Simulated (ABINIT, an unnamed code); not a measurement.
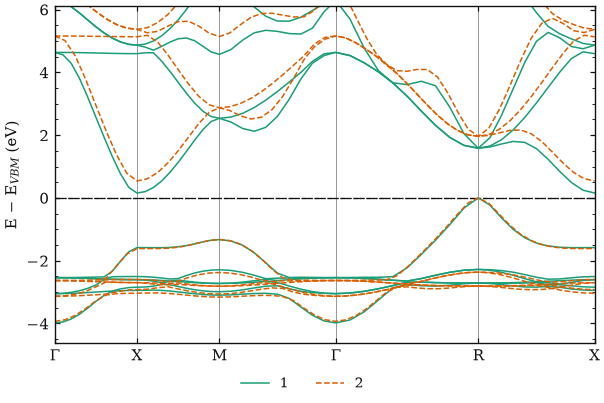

Band structures of CsCl-type RbAu, space group Pm-3m, 2 atoms in the cell (cubic a = 4.098 Å), by two methods on the same cell. Each is counted from its own valence-band top.

Which curve is which? The methods: r2SCAN (ABINIT), PBEsol (unnamed-code LAPW).

Answer. 1 is PBEsol (unnamed-code LAPW); 2 is r2SCAN (ABINIT). PBEsol (unnamed-code LAPW) gives a gap of 0.15 eV along the path and r2SCAN (ABINIT) gives a gap of 0.54 eV along the path.

Settings. PBEsol (unnamed-code LAPW): all-electron LAPW, no spin polarisation, no spin-orbit coupling, 7×7×7 k mesh, Fermi-Dirac smearing of 0.05 eV (unnamed code). r2SCAN (ABINIT): JTH PAW PBE v2.0, no spin polarisation, no spin-orbit coupling, 7×7×7 k mesh, 653 eV cutoff, Fermi-Dirac smearing of 0.05 eV (ABINIT 10.8.3 (patched build)).

The two runs differ in program as well. Spin-orbit coupling is left out, which matters for Au. LDA, GGA and most meta-GGA functionals understate gaps. r2SCAN (ABINIT): the PAW data sets were made with another functional.

Hardware of two runs behind this (inputs of 2 atoms): 1 to 4 threads or MPI ranks of Intel Xeon 6975P-C (Granite Rapids) or Intel Xeon at 2.7 GHz. The unnamed code was a development build.
